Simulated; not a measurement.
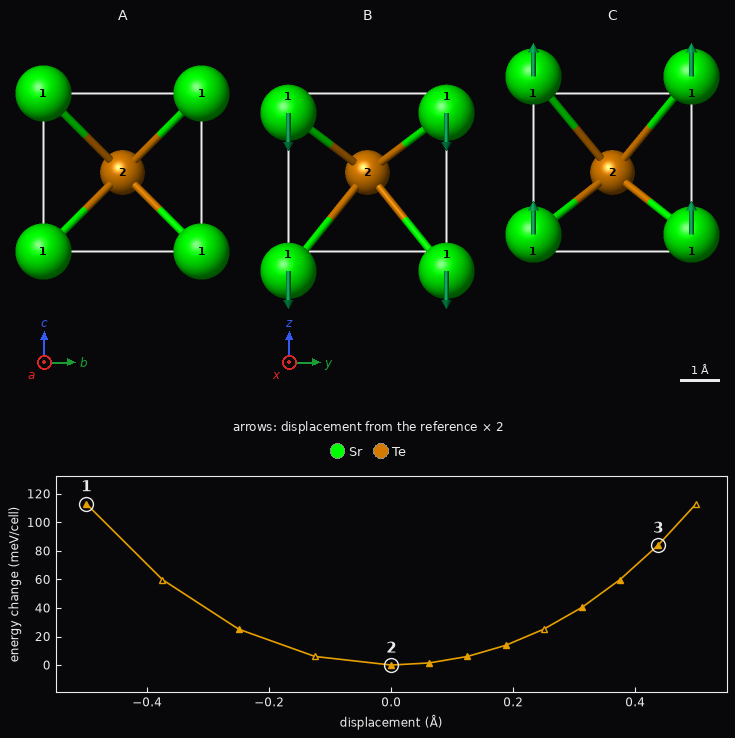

A scan of crystalline SrTe (Pm-3m): the whole Sr sublattice is shifted rigidly, along Cartesian [0 0 1], all else fixed. The frames are shuffled; the numbered points of the plot belong to them. Hollow markers are points alike by symmetry, not computed again. A ball-and-stick model of the cell of the calculation, repeated 2 × 1 × 1 with one cell outlined, seen along the a axis. Green arrows: displacements from the reference.

Method: DFT PBEsol, scalar-relativistic, plane waves, PAW. Set-up: plane-wave cutoff 420 eV; k-point mesh 8 × 8 × 8; occupations gaussian; smearing width 0.03 eV; no spin polarisation. Energies (free energies at the smearing named) are counted from the cell as listed in its source, which wasn't relaxed.

Q: Which frame belongs to which numbered point?

A: Point 1 is frame B (the displacement −0.50 Å, 113.1 meV/cell); 2 is frame A (the displacement 0.00 Å, 0.0 meV/cell); 3 is frame C (the displacement 0.4375 Å, 84.0 meV/cell). Of the computed points the lowest is at the displacement 0.00 Å, 0.0 meV/cell. The end points stand at 113.1 meV/cell (−0.50 Å) and 113.1 meV/cell (0.50 Å). A fit over the points gives a curvature at zero of about 0.77 eV/Å² per cell. The well is symmetric. At the highest point the shortest interatomic distance is 3.28 Å, against 3.54 Å in the reference. The distortion takes the space group from Pm-3m to P4mm.

Timing: 9 of the runs behind this (PBEsol single point; inputs of 2 atoms) needed 2.7 to 9.3 s of wall time each (median 9.1 s), on one thread (processor not recorded). The program was a development build.
